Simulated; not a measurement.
```yaml
crystal:
  lattice:
    - [3.76031, 0.00000, 0.00000]
    - [-1.88015, 3.25652, 0.00000]
    - [0.00000, 0.00000, 22.19003]
  atoms:
    - { symbol: Se, position: [0.33333, 0.66667, 0.33799] }
    - { symbol: Se, position: [0.66667, 0.33333, 0.44285] }
    - { symbol: Pt, position: [0.00000, 0.00000, 0.50000] }
    - { symbol: Se, position: [0.33333, 0.66667, 0.55715] }
    - { symbol: Se, position: [0.66667, 0.33333, 0.66201] }
```

Not relaxed (largest force 0.9 eV/Å).

All numbers below come from DFT PBEsol, scalar-relativistic, plane waves, PAW.

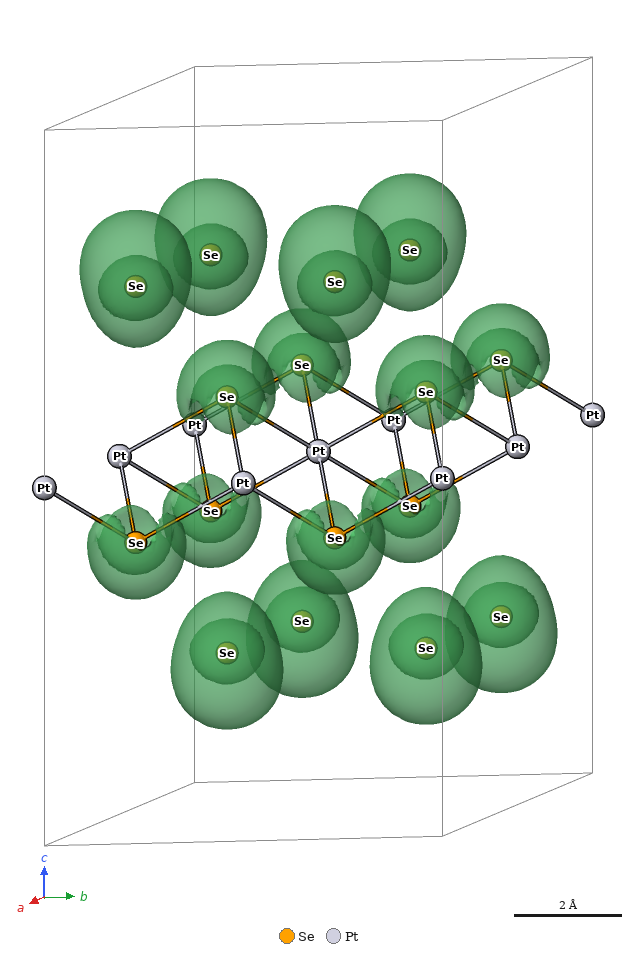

PtSe$_{4}$ (slab). Isosurface of the ELF at 0.75 (green), seen slightly off an axis. Only the valence region is drawn (cores and ρ < 0.01 e/Å³ removed). Sticks mark near contacts.

Core electrons are frozen (PAW), and the valence fields are smoothed inside the atomic spheres.

Q: What do the ELF domains correspond to?

A: The ELF exceeds this value in four regions wrapped around Se (the valence shell of each), counted in one cell of 5 atoms. Counts are for one cell; the picture repeats the cell along the surface.

Values along some short contacts:
Pt–Se (2.51 Å): the ELF is about 0.45 at the midpoint.

Cost: a run of the PBEsol single point behind this (5 atoms in its input) took 10 s on 2 threads of Arm Neoverse V2, with a peak memory of 0.54 GiB. The command was `dft run input.yaml --threads 2 --pin off --max-ram 5632MiB --backend cpu --events-out ev --progress --plain --runs-dir out`. The host was shared, and the program was a development build.
